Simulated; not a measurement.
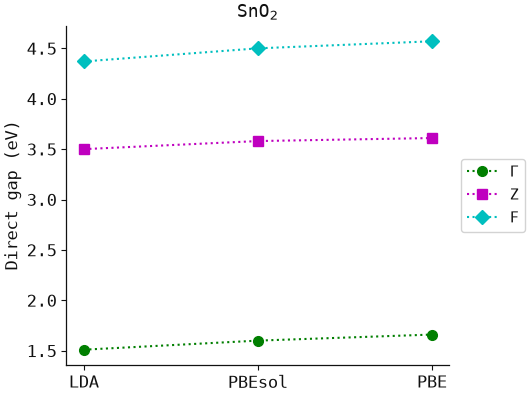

Direct gap at each named k point, by several methods on one cell of SnO2, space group R-3m (No. 166), 3 atoms in the primitive cell, volume scaled by a factor 1.06; a = 3.298 Å, c = 14.684 Å (hexagonal axes). All runs are without spin-orbit coupling and carry no moments. In reduced coordinates of the cell that was run, Z is (0.5, 0.5, 0.5) and F is (0.5, 0.5, 0). The cell is at −8 GPa in PBE. The smallest gap is indirect or lies off these points.

| method | program | Γ (eV) | Z (eV) | F (eV) |
| --- | --- | --- | --- | --- |
| LDA | unnamed code | 1.51 | 3.50 | 4.37 |
| PBEsol | unnamed code | 1.60 | 3.58 | 4.50 |
| PBE | unnamed code | 1.66 | 3.61 | 4.57 |

> Estimate the r2SCAN values. It was run as: r2SCAN, built-in PAW, 10×10×10 k mesh, 500 eV cutoff, Fermi-Dirac smearing of 0.05 eV.

A meta-GGA of this kind opens the gap over the LDA and GGA values shown, the highest of which is 1.66 eV (PBE) at Γ. r2SCAN gives 2.12 eV at Γ, 4.06 eV at Z and 5.19 eV at F, which is +0.46 eV from PBE at Γ.

> Does r2SCAN open these direct gaps by one amount over PBE?

The shifts are +0.46 eV at Γ, +0.45 eV at Z and +0.62 eV at F, and at points that aren't plotted +0.64 eV (L): over the named points that both runs hold, a spread of 0.19 eV on a mean of 0.54 eV, so one shift doesn't describe them.

> How do the methods rank at Γ?

From low to high: LDA 1.51, PBEsol 1.60, PBE 1.66, r2SCAN 2.12 eV.

Settings. LDA: built-in PAW, 10×10×10 k mesh, 420 eV cutoff, Fermi-Dirac smearing of 0.05 eV. PBEsol: built-in PAW, 10×10×10 k mesh, 420 eV cutoff, Fermi-Dirac smearing of 0.05 eV. PBE: built-in PAW, 10×10×10 k mesh, 420 eV cutoff, Fermi-Dirac smearing of 0.05 eV.

LDA, GGA and most meta-GGA functionals understate gaps. The usual form of SnO2 is rutile. LDA, PBEsol and r2SCAN: the PAW data sets were made with another functional. Over all k points computed the smallest gap is 1.43 eV in LDA, 1.53 eV in PBEsol, 1.59 eV in PBE and 2.05 eV in r2SCAN, from the valence top at (0, 0.1, −0.1) in reduced coordinates to the conduction bottom at Γ. In reduced coordinates of the cell that was run, L is (0.5, 0, 0).

Wall times with 3 atoms in the input: LDA single point, 2 s on 2 threads; PBE single point, 2.9 s on 2 threads; PBEsol single point, 3.2 s on one thread; r2SCAN single point, 6.7 s on 2 threads. They ran on various Arm Neoverse and Intel Xeon processors. Launch command of the longest: `dft run input.yaml --threads 2 --pin off --max-ram 5632MiB --backend cpu --events-out ev --progress --plain --runs-dir out`. Each time covers all that its run computed. The hosts were shared, and the program was a development build.
